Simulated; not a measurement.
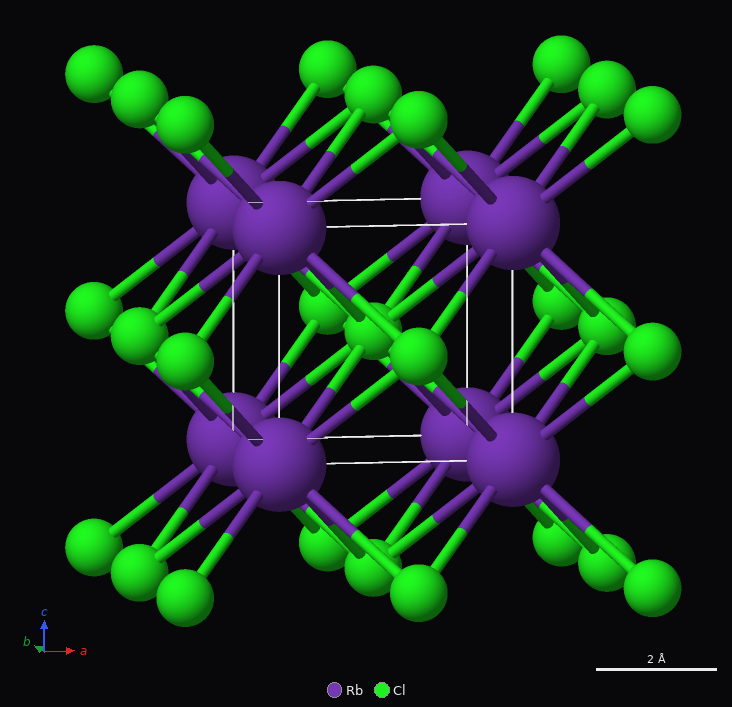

We look at a ball-and-stick model of the crystal slightly off an axis. Lines trace the edges of the conventional unit cell. Some neighbours outside the box are added.

RbCl, space group Pm-3m (No. 221), a = 4.00 Å, b = 4.00 Å, c = 4.00 Å, α = 90.00°, β = 90.00°, γ = 90.00°.

Calculation details: DFT PBE, scalar-relativistic, plane waves, PAW; plane waves up to 420 eV, Brillouin-zone sampling on a 6×6×6 mesh, Gaussian smearing of 0.02 eV, no spin polarisation.

**Classify it as metallic or gapped, with the value.**

An insulator at this level, with a gap of 4.76 eV, indirect; the smallest direct gap is 4.86 eV.

The model was built from a structure listed in the Materials Project. Earlier steps of the study may have refined or changed the cell and positions. It went into a calculation with the program.

Run time: the run behind this (2 atoms in its input, 3 SCF iterations) took 2.8 s on one thread of Arm Neoverse V1. The host was shared, so the time is rough. The program was a development build.
